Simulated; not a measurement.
```yaml
crystal:
  lattice:
    - [3.59348, 0.00000, 0.00000]
    - [0.00000, 3.59348, 0.00000]
    - [0.00000, 0.00000, 9.52638]
  atoms:
    - { symbol: Zr, position: [0.00000, 0.50000, 0.77138] }
    - { symbol: Zr, position: [0.50000, 0.00000, 0.22862] }
    - { symbol: Si, position: [0.50000, 0.50000, 0.00000] }
    - { symbol: Si, position: [0.00000, 0.00000, 0.00000] }
    - { symbol: Cu, position: [0.50000, 0.50000, 0.50000] }
    - { symbol: Cu, position: [0.00000, 0.00000, 0.50000] }
    - { symbol: P, position: [0.00000, 0.50000, 0.32819] }
    - { symbol: P, position: [0.50000, 0.00000, 0.67181] }
```

Space group P4/nmm. The cell comes from a database of computed structures, not from a measurement.

All numbers below come from DFT PBE, scalar-relativistic, plane waves, PAW.

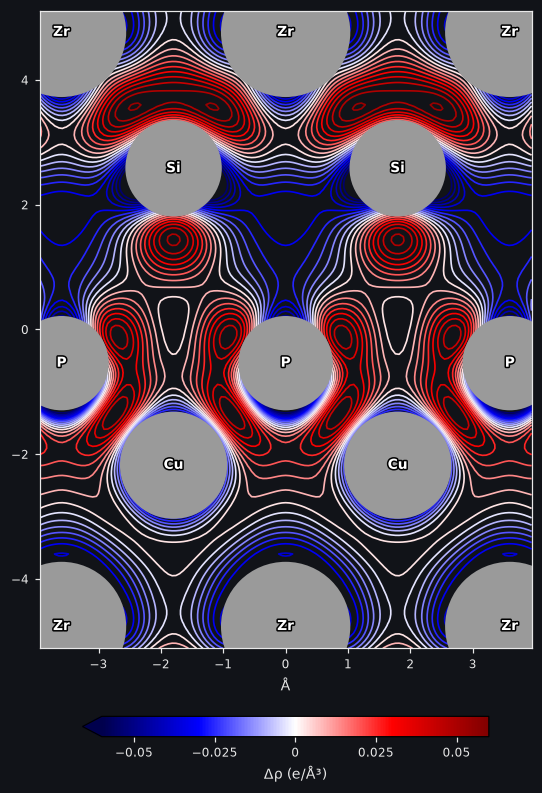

ZrCuSiP. Bonding charge density, ρ(crystal) − Σ ρ(neutral atoms): a map on the (100) plane of the conventional cell, with grey discs over the atomic cores. Cores are masked to 1.0 Å (Zr), 0.8 Å (Si), 0.9 Å (Cu) and 0.8 Å (P).

Core electrons are frozen (PAW), so the fields are smoothed inside the atomic spheres.

Q: Describe the bonding charge.

A: Cu–P (2.43 Å): Δρ is +0.05 e/Å³ at the midpoint.
- Si–Si (2.54 Å): Δρ is +0.05 e/Å³ at the midpoint (this contact isn't in the plane drawn).
- Cu–Cu (2.54 Å): Δρ is +0.03 e/Å³ at the midpoint (this contact isn't in the plane drawn).
- P–Zr (2.71 Å): Δρ is +0.04 e/Å³ at the midpoint (this contact isn't in the plane drawn).
- Over the whole cell, outside the masked cores, the largest gain, 0.06 e/Å³, lies 1.1 Å from a phosphorus nucleus and 1.6 Å from a zirconium one, and the largest loss lies at the edge of the masked core of Si.
- In all about 0.20 e an atom is rearranged against the free atoms.
- Bader charges: Zr +1.53, Si −0.55, Cu +0.13 and P −1.11 e.

Cost of the run: 88 s on 2 threads of Intel(R) Xeon(R) Processor @ 2.50GHz (Skylake/Cascade Lake), with other jobs on the host, peak memory 0.62 GiB.
